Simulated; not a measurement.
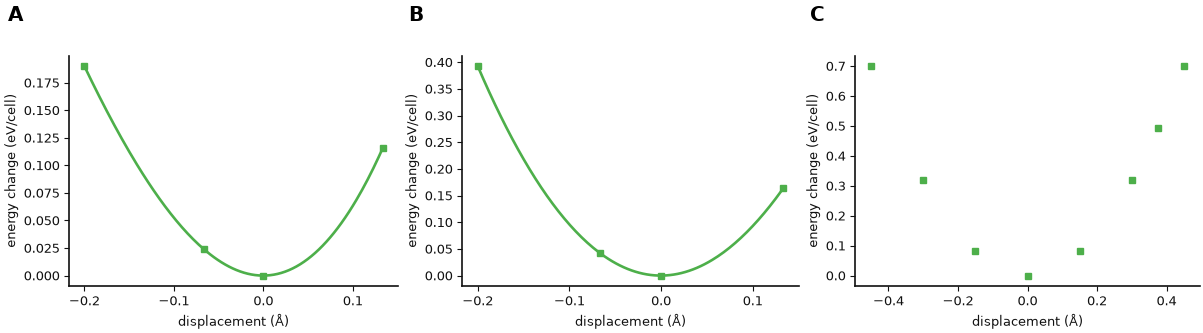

Each panel shows the energy change against displacement for one of these solids: Ge, P6_3/mmc (No. 194), 22.8 Å³/atom, direction [0.0, -0.94181, 0.33613], moved atom 5; Hf₃N₄, R-3m (No. 166), 12.0 Å³/atom, direction [0.0, 0.0, 1.0], moved atom 1; TiAl, Pm-3m (No. 221), 15.9 Å³/atom, direction [0.0, 0.0, 1.0], moved atom 5.

Calculation: one atom of a crystal moved along a line, all else fixed, by plane-wave density functional theory with PAW datasets, free energies less that of the undisturbed cell, pressure positive in compression; scalar-relativistic. Level: r2SCAN, no spin polarisation.

**Match the panels to the solids.**

A is Ge (energy change from 0.0000 eV/cell to 0.1901 eV/cell); B is Hf₃N₄ (energy change from 0.0000 eV/cell to 0.3927 eV/cell); C is TiAl (energy change from 0.0000 eV/cell to 0.6998 eV/cell).

Time and hardware: 13 of the runs behind this (r2SCAN single point; inputs of 7 to 8 atoms) needed 56 s to 4.2 min of wall time each (median 1.8 min), on 1 to 2 threads of various Arm Neoverse and Intel Xeon processors. The hosts were shared, and the program was a development build.
